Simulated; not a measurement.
## K: geometry relaxation

The run: geometry relaxation of K (2 atoms in the cell). Method and program: DFT r2SCAN, scalar-relativistic, plane waves, PAW, no spin polarisation.

The structure was made by swapping elements on the sites of another compound; it need not be a known phase. It belongs to a series of runs on one base structure; here: Cu -> K on all its sites, cell and atoms relaxed. Figures and captions count atoms from 1; the log counts them from 0 in places.

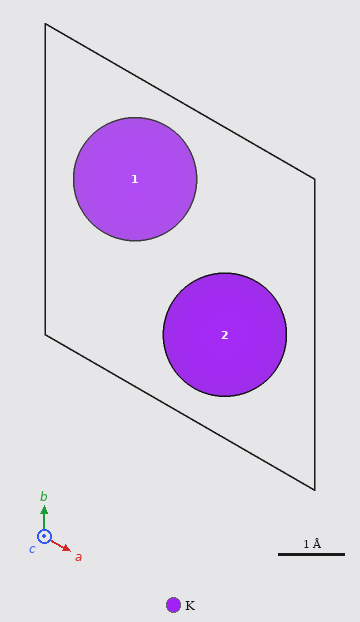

**Figure 1.** The structure as given in the input (spheres-only view of the cell of the calculation, along the c axis; atoms are numbered from 1 in the order of the input).

Key numbers

```csv
quantity,value
outcome,converged
space group (tolerance 0.01 Å),P6₃/mmc (194)
electrons treated,18
free energy,−3084.9612 eV
Fermi energy,1.605 eV
gap on the k-point mesh,none (metallic)
pressure,−0.01 GPa
final volume,154.04 Å³
largest force (length of the vector) at the end,under 0.001 eV/Å
final cell,"a = 4.778 Å, b = 4.778 Å, c = 7.792 Å, α = 90.00°, β = 90.00°, γ = 120.00°"
hardware,"1 thread of Arm Neoverse V2, 112 GiB of memory available, shared host"
wall time,68 s
peak memory,0.79 GiB
```

The input
```yaml
crystal:
  lattice:
    - [4.7850438999, 0.0, 0.0]
    - [-2.39252195, 4.1439695756, 0.0]
    - [0.0, 0.0, 7.6343552453]
  atoms:
    - { symbol: K, position: [0.3333333333, 0.6666666667, 0.25] }
    - { symbol: K, position: [0.6666666667, 0.3333333333, 0.75] }
basis:
  ecutwfc: 500
kpoints:
  mp_grid: { grid: [12, 12, 6] }
hamiltonian:
  xc: r2scan
scf:
  occupations: { method: gaussian, width: 0.1 }
output:
  forces: true
  stress: true
  eigenvalues: true
relax:
  adjacent_minimum: "off"
  f_tol: 0.01
  max_steps: 60
  cell: { stress_tol: 0.1 }
```

Run as:
```bash
dft run input.yaml --threads 1 --pin off --max-ram 2560MiB --backend cpu --events-out ev --progress --plain --runs-dir out
```

Log
```
Engine: dft, aarch64-unknown-linux-gnu
Pseudopotentials: kind: paw
Pseudopotential: K, paw, valence charge 9, recommended cutoff 500 eV (meta_gga), K.paw
Functional definition: r2SCAN
  parameter k0 = 0.174
  parameter k1 = 0.065
  parameter a1 = 4.9479
  exchange = r2scan_x(k0 = k0, k1 = k1, a1 = a1)
  correlation = r2scan_c
Crystal: 2 atoms, lattice volume = 151.382 Å³
Basis set: ecut = 500 eV, 3861 PW (Γ), exchange–correlation on 144×144×240 points (64 copies of the dense FFT grid, shifted against one another)
Bands: 13, of which v1, the nominal top of the filled ones, is band 9 counted from 1 (8 counted from 0)
Symmetry: 24 space group operations
Space group: P63/mmc (ITA 194), of the structure as read, at distance tolerance 5.3e-5 Å
k-points: 76 of 864
Non-local potential: K, projectors of the file, l = 0: 3, l = 1: 2, l = 2: 2
PAW form: soft (Blöchl's): semilocal exchange-correlation on the pseudo side does not see the compensation charge
PAW frozen core: K, regenerated for the run's functional (the file was generated under x = pbe(κ = 0.804, μ = 0.2195149727645171), c = pbe(β = 0.06672455060314922))
PAW one-centre angular grid: K, 302 points (default); XC on 160 Gauss nodes
Initial density: superposition of atomic densities (neutral atoms: chi_scale 0, normalization atom), corrected by the library's trained network
Initial wavefunctions: pseudopotential atomic-orbital guess
Functional: x = r2scan, c = r2scan; τ floored in thin density (d = 2e-4 eV/Å³)
SCF iter   1: F=—  HF=-3084.958581 eV  |F-HF|=—  |Δ(HF+E_count)|=         —  Δρ=2.22e-3  dr2=3.74e-3  dr2_τ=2.63e-4  ethr=1.77e-3  ⟨swp⟩=6.3  Hψ=6354  notcnv=0
preconditioner: auto → Kerker (q_TF=auto, 1.913 Å⁻¹)  [metal: Δε(μ)=0.048 eV  Ē_g=2.816 eV  σ=0.100 eV  W_gap=0.27  n_scr=22 (ndim 8)  ℏωp=4.3 eV  f_vac=0.000  D(μ)=1.42/eV (n_scr^D=2)]
SCF iter   2: F=—  HF=-3084.958605 eV  |F-HF|=—  |Δ(HF+E_count)|=   2.41e-5  Δρ=1.18e-3  dr2=1.46e-3  dr2_τ=3.29e-5  ethr=2.08e-5  ⟨swp⟩=2.9  Hψ=2367  notcnv=0  defer=10
SCF iter   3: F=—  HF=-3084.959758 eV  |F-HF|=—  |Δ(HF+E_count)|=   1.15e-3  Δρ=2.39e-4  dr2=2.79e-4  dr2_τ=1.69e-6  ethr=8.12e-6  ⟨swp⟩=2.7  Hψ=1658  notcnv=0  defer=10
SCF iter   4: F=—  HF=-3084.959772 eV  |F-HF|=—  |Δ(HF+E_count)|=   1.42e-5  Δρ=7.24e-5  dr2=7.85e-6  dr2_τ=3.03e-7  ethr=1.55e-6  ⟨swp⟩=2.8  Hψ=1524  notcnv=0  defer=10
SCF iter   5: F=—  HF=-3084.959803 eV  |F-HF|=—  |Δ(HF+E_count)|=   3.18e-5  Δρ=2.08e-5  dr2=1.75e-6  dr2_τ=4.04e-8  ethr=4.36e-8  ⟨swp⟩=2.1  Hψ=1509  notcnv=0  defer=10
SCF iter   6: F=—  HF=-3084.959804 eV  |F-HF|=—  |Δ(HF+E_count)|=   4.59e-7  Δρ=8.48e-6  dr2=2.76e-7  dr2_τ=4.83e-9  ethr=9.72e-9  ⟨swp⟩=2.1  Hψ=1494  notcnv=0  defer=10
SCF iter   7: F=-3084.959803 eV  HF=-3084.959803 eV  |F-HF|=4.46e-9  |Δ(HF+E_count)|=   4.85e-7  Δρ=1.80e-6  dr2=1.48e-8  dr2_τ=2.50e-10  ethr=5.56e-10  ⟨swp⟩=6.3  Hψ=5375  notcnv=0
SCF 1 converged in 7 iterations: F = -3084.959803 eV  dr2 = 1.48e-8
  greatest PAW one-centre occupation: 0.990 electrons in one spin orbital (limit 2), on the K atom at site 1 (counted from 0), in its partial waves of l = 0
relax step   1: F+E_penalty+E_count = -3084.95980343 eV  Δ(F+E_penalty+E_count) = +0.000e0 eV  max|allowed force component| = 2.349e-19 eV/Å  Δτ_max = 0.0000 Å  P = +0.053 GPa  Ω = 151.382 Å³  (7 SCF iters, dr2 threshold 1.00e-7 eV, accepted)
Crystal: 2 atoms, lattice volume = 151.655 Å³
Initial density: handed on by an earlier stage of this run
Initial wavefunctions: those handed on with the density
iter 1 solved again at ethr=7.57e-8 eV; its pass at ethr=3.10e-3 eV (dr2=1.36e-5 eV) is discarded
SCF iter   1: F=—  HF=-3084.959856 eV  |F-HF|=—  |Δ(HF+E_count)|=         —  Δρ=2.84e-5  dr2=1.37e-6  dr2_τ=6.13e-5  ethr=7.57e-8  ⟨swp⟩=3.2  Hψ=7952  notcnv=0
preconditioner: auto → Kerker (q_TF=auto, 1.913 Å⁻¹)  [metal: Δε(μ)=0.041 eV  Ē_g=2.790 eV  σ=0.100 eV  W_gap=0.23  n_scr=22 (ndim 8)  ℏωp=4.3 eV  f_vac=0.000  D(μ)=1.43/eV (n_scr^D=2)]
SCF iter   2: F=—  HF=-3084.960039 eV  |F-HF|=—  |Δ(HF+E_count)|=   1.83e-4  Δρ=9.07e-6  dr2=1.39e-7  dr2_τ=5.72e-8  ethr=7.63e-9  ⟨swp⟩=2.7  Hψ=1762  notcnv=0
SCF iter   3: F=—  HF=-3084.960039 eV  |F-HF|=—  |Δ(HF+E_count)|=   4.72e-7  Δρ=6.14e-6  dr2=8.04e-8  dr2_τ=2.54e-9  ethr=2.63e-10  ⟨swp⟩=6.0  Hψ=5358  notcnv=0
SCF iter   4: F=-3084.960039 eV  HF=-3084.960039 eV  |F-HF|=1.26e-8  |Δ(HF+E_count)|=   4.38e-8  Δρ=3.08e-6  dr2=1.24e-8  dr2_τ=1.02e-9  ethr=2.63e-10  ⟨swp⟩=5.2  Hψ=4670  notcnv=0
SCF 2 converged in 4 iterations: F = -3084.960039 eV  dr2 = 1.24e-8
relax step   2: F+E_penalty+E_count = -3084.96003905 eV  Δ(F+E_penalty+E_count) = -2.356e-4 eV  max|allowed force component| = 1.897e-19 eV/Å  Δτ_max = 0.0000 Å  P = +0.047 GPa  Ω = 151.655 Å³  energy of the carried Pulay correction = -6.221e-6 eV  (4 SCF iters, dr2 threshold 4.74e-8 eV, accepted)
Crystal: 2 atoms, lattice volume = 154.042 Å³
Basis set: ecut = 500 eV, 3935 PW (Γ), exchange–correlation on 144×144×240 points (64 copies of the dense FFT grid, shifted against one another)
iter 1 solved again at ethr=3.87e-7 eV; its pass at ethr=3.10e-3 eV (dr2=6.97e-5 eV) is discarded
SCF iter   1: F=—  HF=-3084.944493 eV  |F-HF|=—  |Δ(HF+E_count)|=         —  Δρ=2.76e-4  dr2=1.17e-4  dr2_τ=5.19e-3  ethr=3.87e-7  ⟨swp⟩=3.0  Hψ=8590  notcnv=0
eigensolver tolerance schedule calibrated: the retry pair's looser diagonalisation under-reported the residual by θ = 0.41 (0.10/decade); ethr = c·dr2/N_el runs at the constant in force after the calibration composes with the one it found (an armed cap, an earlier calibration), c = 9.2e-2
preconditioner: auto → Kerker (q_TF=auto, 1.908 Å⁻¹)  [metal: Δε(μ)=0.021 eV  Ē_g=2.777 eV  σ=0.100 eV  W_gap=0.11  n_scr=22 (ndim 8)  ℏωp=4.2 eV  f_vac=0.000  D(μ)=1.46/eV (n_scr^D=2)]
SCF iter   2: F=—  HF=-3084.961018 eV  |F-HF|=—  |Δ(HF+E_count)|=   1.65e-2  Δρ=9.49e-5  dr2=1.71e-5  dr2_τ=6.18e-6  ethr=3.87e-7  ⟨swp⟩=2.8  Hψ=2070  notcnv=0
SCF iter   3: F=—  HF=-3084.961091 eV  |F-HF|=—  |Δ(HF+E_count)|=   7.36e-5  Δρ=6.40e-5  dr2=1.06e-5  dr2_τ=2.71e-7  ethr=8.73e-8  ⟨swp⟩=2.7  Hψ=1680  notcnv=0
SCF iter   4: F=—  HF=-3084.961096 eV  |F-HF|=—  |Δ(HF+E_count)|=   4.92e-6  Δρ=2.64e-5  dr2=3.51e-6  dr2_τ=1.77e-8  ethr=5.41e-8  ⟨swp⟩=2.7  Hψ=1521  notcnv=0
SCF iter   5: F=—  HF=-3084.961098 eV  |F-HF|=—  |Δ(HF+E_count)|=   1.85e-6  Δρ=2.33e-5  dr2=6.00e-7  dr2_τ=1.06e-7  ethr=1.80e-8  ⟨swp⟩=2.2  Hψ=1503  notcnv=0
SCF iter   6: F=—  HF=-3084.961098 eV  |F-HF|=—  |Δ(HF+E_count)|=   2.65e-8  Δρ=1.15e-5  dr2=1.48e-7  dr2_τ=2.11e-8  ethr=3.07e-9  ⟨swp⟩=2.6  Hψ=1674  notcnv=0
SCF iter   7: F=-3084.961098 eV  HF=-3084.961098 eV  |F-HF|=1.31e-8  |Δ(HF+E_count)|=   9.67e-8  Δρ=4.71e-6  dr2=2.80e-8  dr2_τ=3.32e-9  ethr=1.97e-10  ⟨swp⟩=2.4  Hψ=3696  notcnv=0
the search or the solves at the SCF's close seem to have found levels that the self-consistency loop had missed (the run counts 1). By its estimate they hold under 1e-12 electrons; where the run keeps them, the occupations were computed again with them
SCF 3 converged in 7 iterations: F = -3084.961098 eV  dr2 = 2.80e-8
relax step   3: F+E_penalty+E_count = -3084.96109803 eV  Δ(F+E_penalty+E_count) = -1.059e-3 eV  max|allowed force component| = 2.530e-19 eV/Å  Δτ_max = 0.0000 Å  P = -0.009 GPa  Ω = 154.042 Å³  energy of the carried Pulay correction = -6.023e-5 eV  (7 SCF iters, dr2 threshold 3.85e-8 eV, accepted)
Initial wavefunctions: pseudopotential atomic-orbital guess (no wavefunctions were taken with the density)
iter 1 solved again at ethr=2.09e-9 eV; its pass at ethr=3.10e-3 eV (dr2=3.76e-7 eV) is discarded
SCF iter   1: F=—  HF=-3084.961166 eV  |F-HF|=—  |Δ(HF+E_count)|=         —  Δρ=1.92e-5  dr2=7.53e-8  dr2_τ=2.21e-7  ethr=2.09e-9  ⟨swp⟩=5.2  Hψ=10253  notcnv=0
preconditioner: auto → Kerker (q_TF=auto, 1.908 Å⁻¹)  [metal: Δε(μ)=0.019 eV  Ē_g=2.779 eV  σ=0.100 eV  W_gap=0.10  n_scr=22 (ndim 8)  ℏωp=4.2 eV  f_vac=0.000  D(μ)=1.46/eV (n_scr^D=2)]
SCF iter   2: F=—  HF=-3084.961166 eV  |F-HF|=—  |Δ(HF+E_count)|=   3.46e-7  Δρ=1.02e-5  dr2=2.68e-8  dr2_τ=1.59e-8  ethr=4.18e-10  ⟨swp⟩=2.2  Hψ=1572  notcnv=0
SCF iter   3: F=—  HF=-3084.961166 eV  |F-HF|=—  |Δ(HF+E_count)|=   4.38e-9  Δρ=7.78e-7  dr2=1.42e-9  dr2_τ=1.19e-10  ethr=1.49e-10  ⟨swp⟩=2.0  Hψ=1679  notcnv=0
SCF iter   4: F=—  HF=-3084.961166 eV  |F-HF|=—  |Δ(HF+E_count)|=  8.01e-10  Δρ=2.30e-7  dr2=2.10e-10  dr2_τ=2.44e-11  ethr=7.86e-12  ⟨swp⟩=2.0  Hψ=1531  notcnv=0
SCF iter   5: F=-3084.961166 eV  HF=-3084.961166 eV  |F-HF|=8.41e-11  |Δ(HF+E_count)|=  1.16e-10  Δρ=1.30e-7  dr2=5.79e-11  dr2_τ=2.50e-12  ethr=1.00e-12  ⟨swp⟩=4.6  Hψ=3626  notcnv=0
SCF 4 converged in 5 iterations: F = -3084.961166 eV  dr2 = 5.79e-11
relax step   4: F+E_penalty+E_count = -3084.96116614 eV  Δ(F+E_penalty+E_count) = -6.812e-5 eV  max|allowed force component| = 3.072e-19 eV/Å  Δτ_max = 0.0000 Å  P = -0.009 GPa  Ω = 154.042 Å³  stress off target by 1.45e-2 GPa  SCF on the basis re-selected at this cell (its energy is not comparable with the rows above)  (5 SCF iters)
```

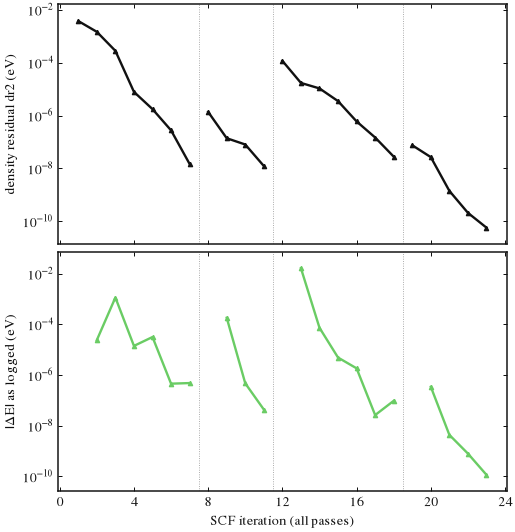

**Figure 2.** Convergence of the self-consistent field: density residual dr2 and size of the energy change against the SCF iteration. The dotted lines part the SCF passes of the relaxation: geometry steps, rejected trials and re-solves on a re-selected basis. The passes take 7, 4, 7 and 5 iterations.

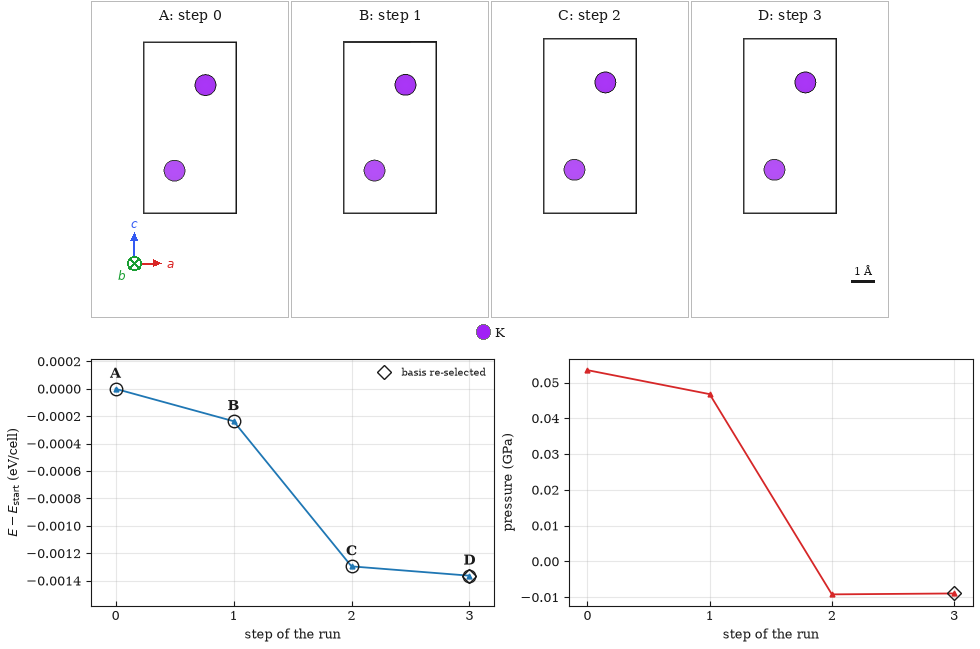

**Figure 3.** Frames of the relaxation (ball-and-stick view of the cell of the calculation, along the b axis) above the curves, on which the letters mark them (the first geometry is step 0 here and step 1 in the log).

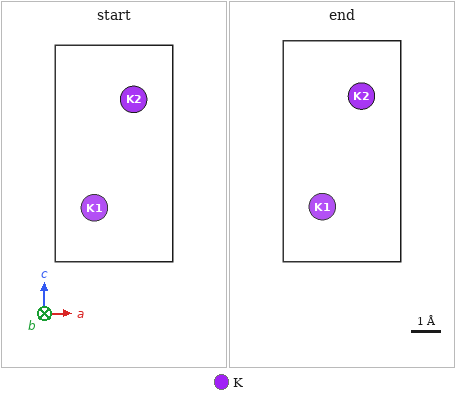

**Figure 4.** Before (left) and after (right) the relaxation, at one scale (ball-and-stick view of the cell of the calculation, along the b axis). The atoms keep their places relative to the cell (all moves are under 0.005 Å). The drawn cell changes as follows: a = b 4.785 → 4.778 Å (−0.1 %), c 7.634 → 7.792 Å (+2.1 %); the volume changes by +1.8 %. The space group stays P6_3/mmc (No. 194). The energy falls by 1.3 meV per cell of the calculation in 2 geometry steps. All forces vanish by symmetry, so only the cell relaxes. Pressure: 0.05 GPa at the start and −0.01 GPa at the end. A last SCF at the same geometry on a re-selected plane-wave basis shifts the energy by −0.1 meV per cell of the calculation. (Atoms are counted from 1 in the order of the input.)

```
basis re-selected at this cell: Δ(F+E_penalty+E_count) = -6.812e-5 eV, ΔP = +0.000 GPa vs the last step (what re-selecting the basis moved, of the pressure what is left beyond the Pulay correction that the steps carried, after the strain that the cell walked since its last selection, with what the two solves' SCF thresholds leave and, on support functions, any second-order correction that the steps lacked; it is no measure of the basis error at this ecutwfc). This SCF's stress stands 1.45e-2 GPa from its target on what of the cell is left free (relax.cell.stress_tol is 1.00e-1 GPa) and its largest allowed force component is 3.07e-19 eV/Å (relax.f_tol is 1.00e-2 eV/Å): within both
SCF converged after 5 iterations
Free energy (F): -3084.961166 eV
Harris-Foulkes:  -3084.961166 eV  (|F-HF|=8.41e-11)
Internal energy: -3084.953870 eV  (E = F + TS)
E sigma→0 (E₀):  -3084.957518 eV
Entropy (-TS):   -0.007296 eV (-3.648 meV/atom)
Fermi energy:    1.604778 eV
--- Per-component energies (eV) ---
  E_band       = -302.482357
  E_kinetic    = 504.290843
  E_local      = -1528.516136  (includes V_loc(G=0)·N_el)
  E_nonlocal   = 25.519521
  E_hartree    = 546.084617
  E_xc         = -264.403245
  E_vxc        = -367.987402  (∫ρ·V_xc dr)
  E_paw        = -1575.785212  (= ΣΔE_a)
  E_vpaw       = -50.332392  (= ΣTr[D̂ρ^β])
  E_aug_tail   = -0.000004  (compensation charges beyond the density's cutoff)
  E_vtau       = 22.374112  (kinetic-family band-sum trace: ∫τ·v_τ [+ j·A + Jᵃ·Aᵃ] dr)
  E_ewald      = -791.751884
  E_core_change = -0.392370  (= ΣΔE_core)
  E_smearing   = -0.007296  (= −TS)
  E_closure    = -0.000000  (closes the sum)
  Σ components = -3084.961166   (vs F -3084.961166, Δ=0.00e0)
--- Forces (eV/Å), atoms counted from 1 ---
  atom   1  K      0.00000000    -0.00000000     0.00000000
  atom   2  K     -0.00000000     0.00000000    -0.00000000
  max |Σ_I F_I| component: 3.61e-20 eV/Å
--- Stress (GPa, compression-positive) ---
       -0.014492      -0.000000       0.000000
        0.000000      -0.014492      -0.000000
        0.000000      -0.000000       0.002179
  P = ⅓ Tr σ = -0.0089 GPa (-0.089 kbar)
--- Band table (eV; the first three rows and the last of 76) ---
  k-point 0: bands = ["-31.9776", "-31.9744", "-14.7125", "-14.6612", "-14.6612", "-14.6530", "-14.6530", "-14.6526", "-0.6153", "2.0839", "2.1026", "6.0853", "6.0853"]
  k-point 1: bands = ["-31.9774", "-31.9746", "-14.7085", "-14.6607", "-14.6607", "-14.6567", "-14.6535", "-14.6535", "-0.5309", "1.3352", "2.9137", "5.9685", "6.0712"]
  k-point 2: bands = ["-31.9768", "-31.9752", "-14.6977", "-14.6677", "-14.6591", "-14.6591", "-14.6550", "-14.6550", "-0.2812", "0.6702", "3.7635", "5.3834", "6.0712"]
  k-point 75: bands = ["-31.9736", "-31.9736", "-14.7003", "-14.7003", "-14.6884", "-14.6884", "-14.6638", "-14.6638", "2.8559", "2.8559", "2.9653", "2.9653", "3.5023"]
--- Relaxed structure (3 steps of the walk, 3 accepted, 1 SCFs on fresh bases) ---
  F+E_penalty+E_count = -3084.96116614 eV   max|allowed force component| = 3.072e-19 eV/Å   (the final SCF, on the basis selected at the relaxed cell)
  cell:  # Å, volume = 154.0420 Å³
    - [4.777916173105765, 2.882451021810111e-11, 0.0]
    - [-2.388958086577845, 4.137796783047707, 0.0]
    - [0.0, 0.0, 7.791687361735454]
  atoms:
    - { symbol: K, position: [0.3333333333333333, 0.6666666666666667, 0.25000000000000006] }
    - { symbol: K, position: [0.6666666666666666, 0.33333333333333337, 0.7500000000000001] }
```

Trajectory as extended XYZ (Å, eV, eV/Å), 4 frames, from step=1 to step=4
```
2
Lattice="4.7850 0.0000 0.0000 -2.3925 4.1440 0.0000 0.0000 0.0000 7.6344" Properties=species:S:1:pos:R:3:forces:R:3 step=1 energy=-3084.95980 pressure_GPa=0.05
K     0.0000    2.7626    1.9086    0.0000   0.0000   0.0000
K     2.3925    1.3813    5.7258    0.0000   0.0000   0.0000
2
Lattice="4.7847 0.0000 0.0000 -2.3923 4.1436 0.0000 0.0000 0.0000 7.6494" Properties=species:S:1:pos:R:3:forces:R:3 step=2 energy=-3084.96004 pressure_GPa=0.05
K     0.0000    2.7624    1.9123    0.0000   0.0000   0.0000
K     2.3923    1.3812    5.7370    0.0000   0.0000   0.0000
2
Lattice="4.7779 0.0000 0.0000 -2.3890 4.1378 0.0000 0.0000 0.0000 7.7917" Properties=species:S:1:pos:R:3:forces:R:3 step=3 energy=-3084.96110 pressure_GPa=-0.01
K     0.0000    2.7585    1.9479    0.0000   0.0000   0.0000
K     2.3890    1.3793    5.8438    0.0000   0.0000   0.0000
2
Lattice="4.7779 0.0000 0.0000 -2.3890 4.1378 0.0000 0.0000 0.0000 7.7917" Properties=species:S:1:pos:R:3:forces:R:3 step=4 energy=-3084.96117 pressure_GPa=-0.01
K     0.0000    2.7585    1.9479    0.0000   0.0000   0.0000
K     2.3890    1.3793    5.8438    0.0000   0.0000   0.0000
```
